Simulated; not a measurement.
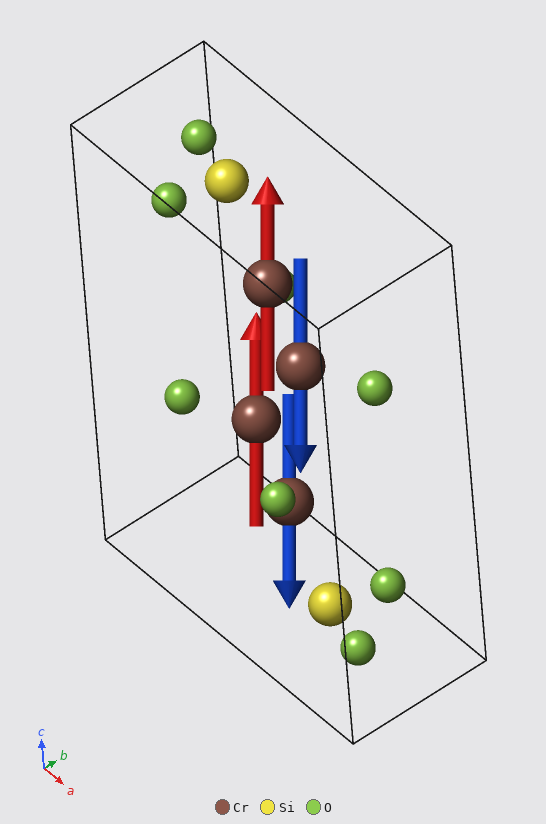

The figure gives a spheres-only picture of the atoms, viewed slightly off an axis. Lines trace the edges of the cell (the run's own, in a reduced setting). Arrows are the site magnetic moments above 0.25 μB (those induced on non-metal atoms are left out); longer means larger, and red and blue are up and down (without spin-orbit coupling the axis itself is arbitrary).

This is the lowest state found for Cr₂SiO₄. The numbers come from an electronic-structure code, DFT, PAW plane waves, PBE+U, using 420 eV cutoff, k-points about 0.35 Å⁻¹ apart, cold smearing of 0.18 eV, U = 1.85 eV and J = 0.87 eV on Cr d, collinear spins.

Question: Describe the spin arrangement.

Answer: Antiferromagnetic (within this cell). Site moments: 2 Cr +2.9 μB and 2 Cr −2.9 μB. The net spin moment of the whole cell is 0.0 μB.

Note that this is a structure as deposited in the Crystallography Open Database, and that it hasn't been relaxed. It was the input of a calculation with the program.

Run time: the run behind this (14 atoms in its input) took 2.7 min of wall time on 2 threads (processor not recorded). The program was a development build.
